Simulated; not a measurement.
## Electronic structure of AgBiSCl$_{2}$ in real space

Input file:

```
crystal:
  lattice:
    - [1.9855, -6.856, 0.0]
    - [1.9855, 6.856, 0.0]
    - [0.0, 0.0, 8.824]
  atoms:
    - { symbol: Ag, position: [0.0, 0.0, 0.5] }
    - { symbol: Ag, position: [0.0, 0.0, 0.0] }
    - { symbol: Bi, position: [0.708485, 0.291515, 0.25] }
    - { symbol: Bi, position: [0.291515, 0.708485, 0.75] }
    - { symbol: S, position: [0.08097, 0.91903, 0.25] }
    - { symbol: S, position: [0.91903, 0.08097, 0.75] }
    - { symbol: Cl, position: [0.65622, 0.34378, 0.56215] }
    - { symbol: Cl, position: [0.34378, 0.65622, 0.06215] }
    - { symbol: Cl, position: [0.34378, 0.65622, 0.43785] }
    - { symbol: Cl, position: [0.65622, 0.34378, 0.93785] }
basis:
  ecutwfc: 420
kpoints:
  mp_grid: { grid: [8, 8, 4] }
hamiltonian:
  xc: pbesol
scf:
  occupations: { method: gaussian, width: 0.02 }
output:
  forces: true
  stress: true
  eigenvalues: true
  write_density: true
  write_potential: true
  elf: true
  volumetric_format: npy
relax:
  adjacent_minimum: "off"
  f_tol: 0.005
  max_steps: 80
  cell: { stress_tol: 0.05 }
```

Launched as:

```sh
dft run input.yaml --threads 4 --pin off --max-ram 10240MiB --backend cpu --events-out ev --progress --plain --runs-dir out
```

Below, planes, directions and counts refer to the conventional cell (a = 3.98 Å, b = 13.59 Å, c = 8.60 Å, α = 90.00°, β = 90.00°, γ = 90.00°).

The fields are those of the run's last geometry, not of the input's.

Space group Cmcm.

Computed with DFT PBEsol, scalar-relativistic, plane waves, PAW.

In a PAW calculation such maps are meaningful between the atoms, not at the nuclei.

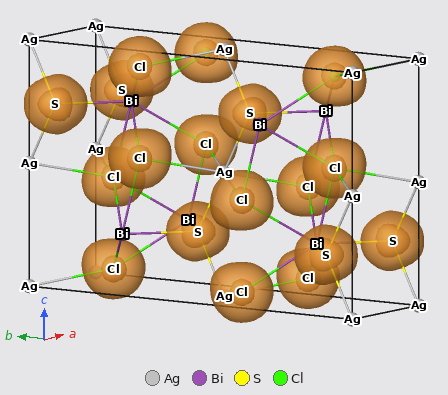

Figure 1. Isosurface of the electron localisation function at 0.75 (orange), seen at an oblique angle. Core shells and regions of very low density are left out. Sticks mark near contacts.

Question: Describe the localisation domains.

Answer: The ELF exceeds this value in eight regions wrapped around Cl (the valence shell of each) and four regions wrapped around S (the valence shell of each), counted in one cell of 20 atoms. Regions shared between cells count once. Profiles from the grid: Ag–S (2.41 Å): the ELF peaks at about 0.90 in the valence shell of S, 0.8 Å from its nucleus, and is about 0.30 at the midpoint. Bi–S (2.68 Å): the ELF peaks at about 0.85 in the valence shell of S, 0.8 Å from its nucleus, and drops to about 0.30 between the two atoms.

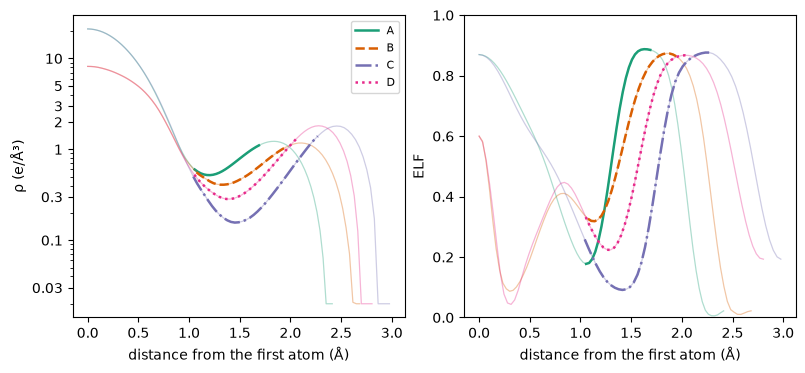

Figure 2. Valence charge density (pseudo) and ELF along straight lines between neighbouring atoms. Thin, pale parts lie inside the atomic spheres.

Question: Which curve belongs to which contact (Ag–Cl, Ag–S, Bi–Cl and Bi–S)? The first atom named is at distance zero.

Answer: Curve A: Ag–S (2.41 Å): ρ at the midpoint is about 0.52 e/Å³; the ELF peaks at about 0.90 in the valence shell of S, 0.8 Å from its nucleus, and is about 0.30 at the midpoint. Curve B: Bi–S (2.68 Å): ρ at the midpoint is about 0.41 e/Å³; the ELF peaks at about 0.85 in the valence shell of S, 0.8 Å from its nucleus, and drops to about 0.30 between the two atoms. Curve C: Ag–Cl (2.98 Å): ρ at the midpoint is about 0.16 e/Å³; the ELF is about 0.10 at the midpoint: no localised pair shows between them. Curve D: Bi–Cl (2.80 Å): ρ at the midpoint is about 0.28 e/Å³; the ELF peaks at about 0.85 in the valence shell of Cl, 0.8 Å from its nucleus, and drops to about 0.20 between the two atoms.

Question: Does the calculation give a band gap?

Answer: It is gapped, with a Kohn–Sham gap of 1.0 eV on the k-point mesh (the band edges may lie off the mesh, which would make the gap smaller).

The PBEsol cell relaxation behind this (10 atoms in its input) took 2.3 min on 4 threads of Arm Neoverse V2, with a peak memory of 1.2 GiB. The host was shared, so the time is rough. The program was a development build.
